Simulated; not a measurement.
# TaN: band-structure calculation (part 1 of 2)

The run: band-structure calculation of TaN (4 atoms in the cell). Method and program: DFT, PBEsol, PAW with the program's default frozen-core files, scalar-relativistic, no spin polarisation.

The structure derives from an entry of the Crystallography Open Database. It belongs to a series of runs on one base structure; here: PAW files in place of LAPW. Figures and captions count atoms from 1; the log counts them from 0 in places.

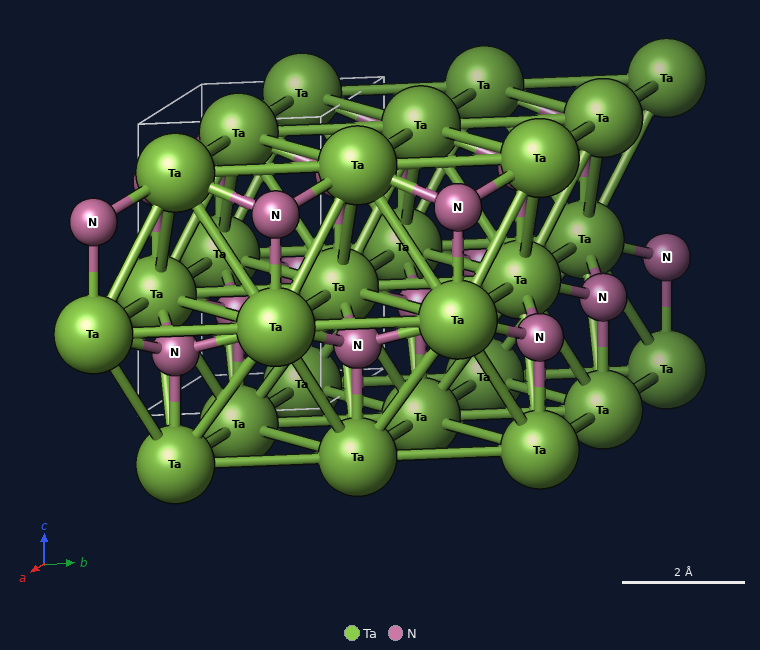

*The structure (ball-and-stick view of the cell of the calculation, repeated 3 × 3 × 1, seen slightly off an axis).*

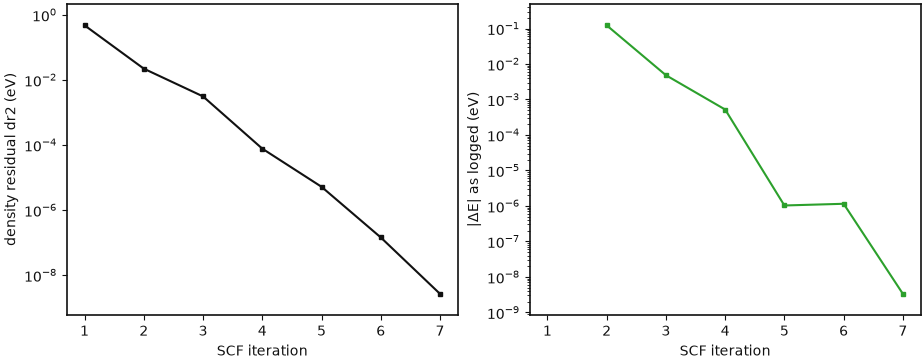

*Convergence of the self-consistent field: density residual dr2 and size of the energy change against the SCF iteration.*

The residual falls at every step.

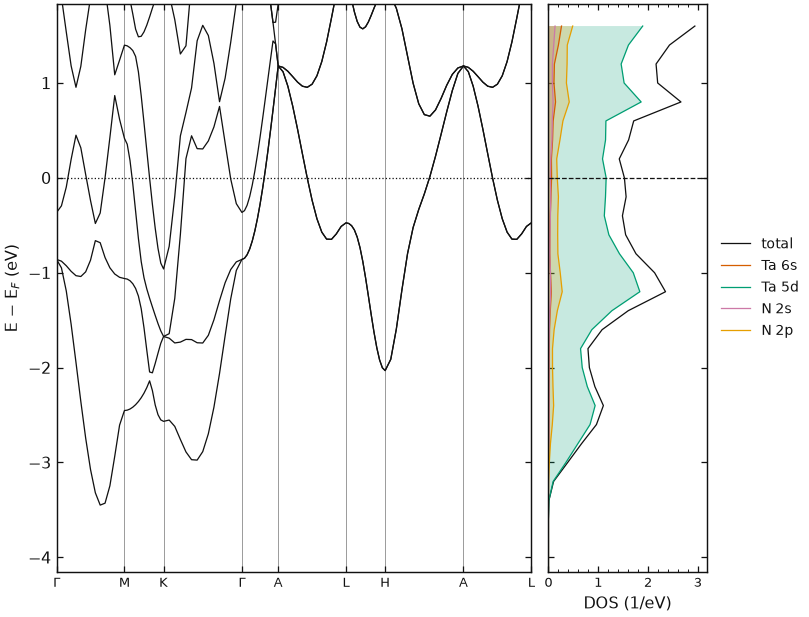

*Band structure along Γ–M–K–Γ–A–L–H–A–L and density of states (projected on Löwdin-orthogonalised atomic shells), with energies from the Fermi level.*

Bands cross the Fermi level: a metal at this level of theory.

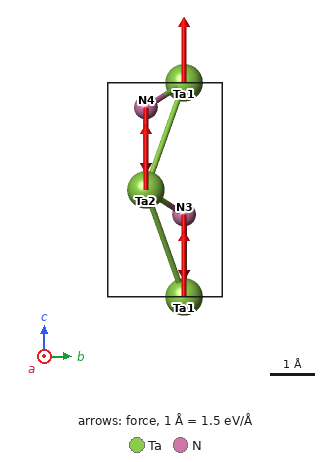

*Forces on the atoms as red arrows (ball-and-stick view of the cell of the calculation, along the a axis; atoms are numbered from 1 in the order of the input).*

The largest act on Ta1, Ta2 (2.29 eV/Å); N3, N4 (2.29 eV/Å). The geometry is not a stationary point of this energy.

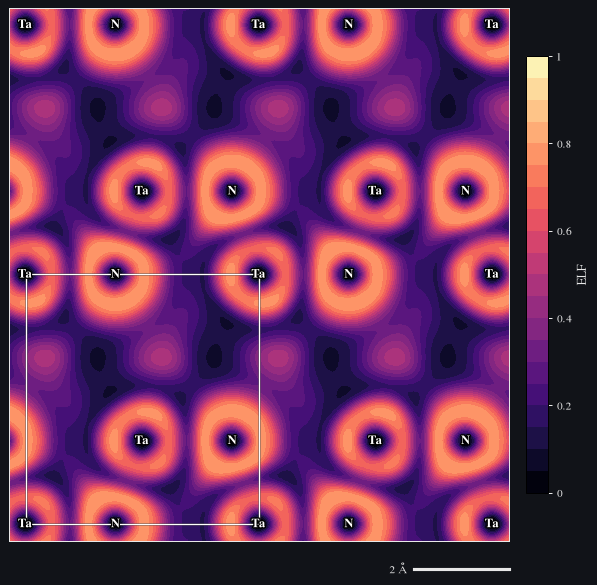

*ELF on the (110) plane of the conventional cell.*

Atoms in the plane: Ta and N. Ta–N (1.85 Å): the ELF peaks at about 0.80 in the valence shell of N, 0.6 Å from its nucleus, and drops to about 0.30 between the two atoms. Ta–Ta (3.03 Å): the ELF is about 0.45 at the midpoint. Ta–N (1.90 Å): the ELF peaks at about 0.80 in the valence shell of N, 0.6 Å from its nucleus, and drops to about 0.30 between the two atoms. The strong features right at Ta lie inside the PAW spheres (semicore, d or f shells) and say nothing about bonding. Core electrons are frozen (PAW), so the fields are smoothed inside the atomic spheres.

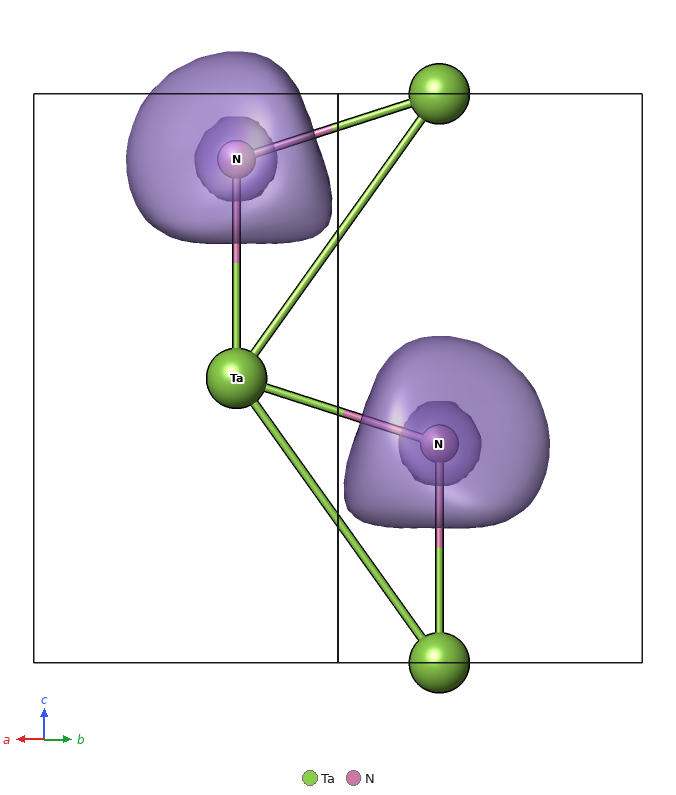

*Isosurface of the electron localisation function at 0.55 (purple), seen along [110]. Core shells and regions of very low density are left out. Sticks mark near contacts. The outline is the cell set on symmetry axes.*

Along the contacts the grid gives the following. Ta–N (1.85 Å): the ELF peaks at about 0.80 in the valence shell of N, 0.6 Å from its nucleus, and drops to about 0.30 between the two atoms. Ta–Ta (3.03 Å): the ELF is about 0.45 at the midpoint.

The input that produced these results follows, with the program's output.

### The input
```yaml
crystal:
  lattice:
    - [3.0500010905, 0.0, 0.0]
    - [-1.5250005453, 2.641378426, 0.0]
    - [0.0, 0.0, 4.94]
  atoms:
    - { symbol: Ta, position: [0.3333333333, 0.6666666667, 0.0] }
    - { symbol: Ta, position: [0.6666666667, 0.3333333333, 0.5] }
    - { symbol: "N", position: [0.3333333333, 0.6666666667, 0.385] }
    - { symbol: "N", position: [0.6666666667, 0.3333333333, 0.885] }
kpoints:
  mp_grid: { grid: [9, 9, 5] }
  band_path:
    path:
      - [0.0, 0.0, 0.0]
      - [0.5, 0.0, 0.0]
      - [0.3333333333, 0.3333333333, 0.0]
      - [0.0, 0.0, 0.0]
      - [0.0, 0.0, 0.5]
      - [0.5, 0.0, 0.5]
      - [0.3333333333, 0.3333333333, 0.5]
      - [0.0, 0.0, 0.5]
      - [0.5, 0.0, 0.5]
    npoints: 14
scf:
  occupations: { method: fermi_dirac, width: 0.01 }
hamiltonian:
  xc: pbesol
  pseudopotentials: { kind: paw }
output:
  forces: true
  stress: true
  eigenvalues: true
  efg: { contact_densities: true }
  populations: true
  bader: true
  dos: { projected: true, de: 0.2, e_range: [-14, 8] }
  write_density: true
  write_potential: true
  elf: true
  volumetric_format: npy
```

Launched with:
```bash
dft run input.yaml --threads 1 --pin off --max-ram 6144MiB --backend cpu --events-out ev --progress --plain --runs-dir out
```

### Log
```
Ta: output.efg is read without spin–orbit coupling, which moves field gradients at and beside such atoms by some per cent and up to a factor of two; PAW files take it under magnetization.noncollinear and magnetization.spin_orbit
Engine: dft, x86_64-unknown-linux-gnu
Pseudopotentials: kind: paw
Pseudopotential: Ta, paw, valence charge 13, recommended cutoff 420 eV (normal), Ta.paw
Pseudopotential: N, paw, valence charge 5, recommended cutoff 420 eV (normal), N.paw
Functional definition: PBEsol
  exchange = pbesol_x
  correlation = pbesol_c
Crystal: 4 atoms, lattice volume = 39.798 Å³
Basis set: ecut = 420 eV, 785 PW (Γ), exchange–correlation on 48×48×72 points (8 copies of the dense FFT grid, shifted against one another)
Bands: 22, of which v1, the nominal top of the filled ones, is band 18 counted from 1 (17 counted from 0)
Symmetry: 12 space group operations
Space group: P63mc (ITA 186), of the structure as read, at distance tolerance 3.4e-5 Å
k-points: 36 of 405 (time reversal used)
Non-local potential: Ta, projectors of the file, l = 0: 3, l = 1: 2, l = 2: 2, l = 3: 1
Non-local potential: N, projectors of the file, l = 0: 2, l = 1: 2, l = 2: 1
PAW form: soft (Blöchl's): semilocal exchange-correlation on the pseudo side does not see the compensation charge
PAW frozen core: Ta, regenerated for the run's functional, and the local potential with it (the file was generated under x = pbe(κ = 0.804, μ = 0.2195149727645171), c = pbe(β = 0.06672455060314922))
PAW frozen core: N, regenerated for the run's functional, and the local potential with it (the file was generated under x = pbe(κ = 0.804, μ = 0.2195149727645171), c = pbe(β = 0.06672455060314922))
PAW one-centre angular grid: Ta, 590 points (default); XC on 64 Gauss nodes
PAW one-centre angular grid: N, 110 points (default); XC on 64 Gauss nodes
Initial density: superposition of atomic densities (neutral atoms: chi_scale 0, normalization atom), corrected by the library's trained network
Initial wavefunctions: pseudopotential atomic-orbital guess
Functional: x = pbesol(κ = 0.804, μ = 0.12345679012345678), c = pbesol(β = 0.046)
SCF iter   1: F=—  HF=-20368.774668 eV  |F-HF|=—  |Δ(HF+E_count)|=         —  Δρ=3.53e-2  dr2=4.74e-1  ethr=1.77e-3  ⟨swp⟩=5.9  Hψ=3777  notcnv=0
preconditioner: auto → Kerker (q_TF=auto, 2.683 Å⁻¹)  [metal: Δε(μ)=0.002 eV  Ē_g=10.106 eV  σ=0.010 eV  W_gap=0.06  n_scr=10 (ndim 8)  ℏωp=26.3 eV  f_vac=0.000  D(μ)=4.49/eV (n_scr^D=66)]
SCF iter   2: F=—  HF=-20368.651619 eV  |F-HF|=—  |Δ(HF+E_count)|=   1.23e-1  Δρ=8.05e-3  dr2=2.21e-2  ethr=1.32e-3  ⟨swp⟩=2.1  Hψ=1384  notcnv=0  defer=3
SCF iter   3: F=—  HF=-20368.646794 eV  |F-HF|=—  |Δ(HF+E_count)|=   4.83e-3  Δρ=3.45e-3  dr2=3.10e-3  ethr=6.14e-5  ⟨swp⟩=2.0  Hψ=1204  notcnv=0  defer=3
SCF iter   4: F=—  HF=-20368.646273 eV  |F-HF|=—  |Δ(HF+E_count)|=   5.21e-4  Δρ=5.11e-4  dr2=7.70e-5  ethr=8.61e-6  ⟨swp⟩=2.6  Hψ=1241  notcnv=0  defer=3
SCF iter   5: F=—  HF=-20368.646272 eV  |F-HF|=—  |Δ(HF+E_count)|=   1.03e-6  Δρ=1.40e-4  dr2=5.18e-6  ethr=2.14e-7  ⟨swp⟩=2.7  Hψ=1339  notcnv=0  defer=3
SCF iter   6: F=—  HF=-20368.646271 eV  |F-HF|=—  |Δ(HF+E_count)|=   1.15e-6  Δρ=2.41e-5  dr2=1.44e-7  ethr=1.44e-8  ⟨swp⟩=2.0  Hψ=1125  notcnv=0  defer=3
SCF iter   7: F=-20368.646271 eV  HF=-20368.646271 eV  |F-HF|=1.05e-9  |Δ(HF+E_count)|=   3.33e-9  Δρ=2.92e-6  dr2=2.66e-9  ethr=2.78e-10  ⟨swp⟩=8.9  Hψ=4936  notcnv=0
SCF 1 converged in 7 iterations: F = -20368.646271 eV  dr2 = 2.66e-9
  greatest PAW one-centre occupation: 1.000 electrons in one spin orbital (limit 2), on the Ta atom at site 1 (counted from 0), in its partial waves of l = 0
NSCF: frozen V_eff on 113 k-points
SCF converged after 7 iterations
Free energy (F): -20368.646271 eV
Harris-Foulkes:  -20368.646271 eV  (|F-HF|=1.05e-9)
Internal energy: -20368.645144 eV  (E = F + TS)
E sigma→0 (E₀):  -20368.645707 eV
Entropy (-TS):   -0.001127 eV (-0.282 meV/atom)
Fermi energy:    22.549532 eV
--- Per-component energies (eV) ---
  E_band       = -52.113882
  E_kinetic    = 1042.222008
  E_local      = -1349.539107  (includes V_loc(G=0)·N_el)
  E_nonlocal   = 139.889283
  E_hartree    = 485.709731
  E_xc         = -565.257727
  E_vxc        = -575.424287  (∫ρ·V_xc dr)
  E_paw        = -16799.839465  (= ΣΔE_a)
  E_vpaw       = -280.681673  (= ΣTr[D̂ρ^β])
  E_aug_tail   = 0.000585  (compensation charges beyond the density's cutoff)
  E_ewald      = -3322.313943
  E_core_change = 0.483491  (= ΣΔE_core)
  E_smearing   = -0.001127  (= −TS)
  E_closure    = 0.000000  (closes the sum)
  Σ components = -20368.646271   (vs F -20368.646271, Δ=0.00e0)
--- Forces (eV/Å), atoms counted from 1 ---
  atom   1  Ta    -0.00000000    -0.00000000     2.29372191
  atom   2  Ta     0.00000000     0.00000000     2.29372191
  atom   3  N     -0.00000000    -0.00000000    -2.29370700
  atom   4  N      0.00000000     0.00000000    -2.29370700
  max |Σ_I F_I| component: 2.98e-5 eV/Å
--- Stress (GPa, compression-positive) ---
      134.321306      -0.000000       0.000000
        0.000000     134.321306       0.000000
       -0.000000       0.000000     109.731085
  P = ⅓ Tr σ = 126.1246 GPa (1261.246 kbar)
--- PAW observables at the nuclei: V_zz in 10²¹ V/m², potentials from the cell's mean, atoms counted from 1 ---
  atom   1  Ta V_zz =   +12.773742   η = 0.0000   by run symmetry: allowed
            electrostatic potential = -14505.385656 V   contact ρ = 8144225.232265 e/Å³
  atom   2  Ta V_zz =   +12.773742   η = 0.0000   by run symmetry: allowed
            electrostatic potential = -14505.385656 V   contact ρ = 8144225.232265 e/Å³
  atom   3  N  V_zz =    +1.015143   η = 0.0000   by run symmetry: allowed
            electrostatic potential = -532.067635 V   contact ρ = 1404.995489 e/Å³
  atom   4  N  V_zz =    +1.015143   η = 0.0000   by run symmetry: allowed
            electrostatic potential = -532.067635 V   contact ρ = 1404.995489 e/Å³
--- Band table (eV; the first three rows and the last of 36) ---
```

Cost: the run behind this (4 atoms in its input) needed 94 s of wall time on one thread of Intel Xeon Platinum 8375C (Ice Lake), with a peak memory of 0.44 GiB. The host was shared with other jobs. The program was a development build.
